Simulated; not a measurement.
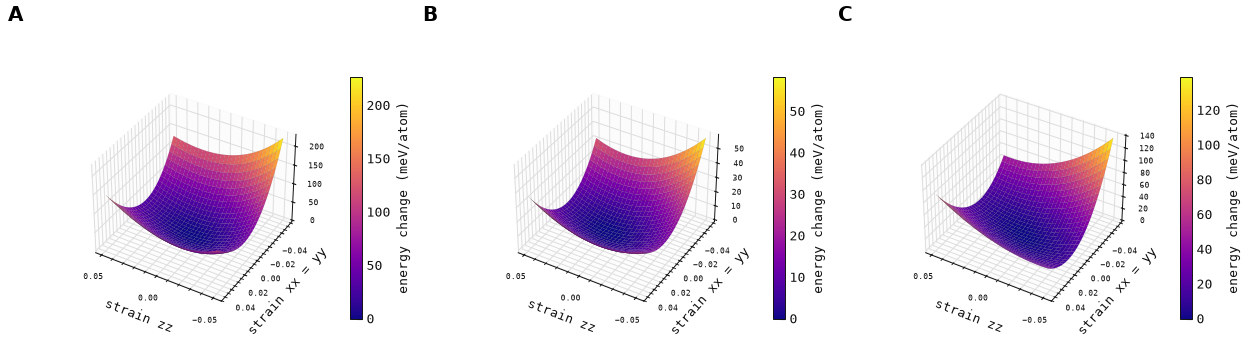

Each panel shows the map of the energy change over strain zz and strain xx = yy for one of these solids: GaAs, F-43m (No. 216), 22.7 Å³/atom; KTaO₃, Pm-3m (No. 221), 12.7 Å³/atom; Sr, P6_3/mmc (No. 194), 56.7 Å³/atom.

Computed with an electronic-structure code: biaxial strain in the xy plane and strain along z of a crystal, fractional coordinates fixed, by plane-wave density functional theory with PAW datasets, free energies less that of the undisturbed cell, pressure positive in compression. Level: r2SCAN, no spin polarisation.

Q: Which panel belongs to which solid?

A: A is KTaO₃ (energy change from 0 meV/atom to 226 meV/atom); B is Sr (energy change from 0.00 meV/atom to 58.20 meV/atom); C is GaAs (energy change from 0 meV/atom to 139 meV/atom).

For GaAs, limits of the calculation: gap closes along the scan on a mesh chosen for the insulator.

For KTaO₃, limits of the calculation: reference crystal is not relaxed.

For Sr, limits of the calculation: reference crystal is not relaxed.

Cost: 74 of the runs behind this (r2SCAN single point; inputs of 2 to 5 atoms) took 3 to 33 s of wall time each (median 9.9 s), on 1 to 2 threads of Arm Neoverse V1 or Arm Neoverse V2. The hosts were shared, and the program was a development build.
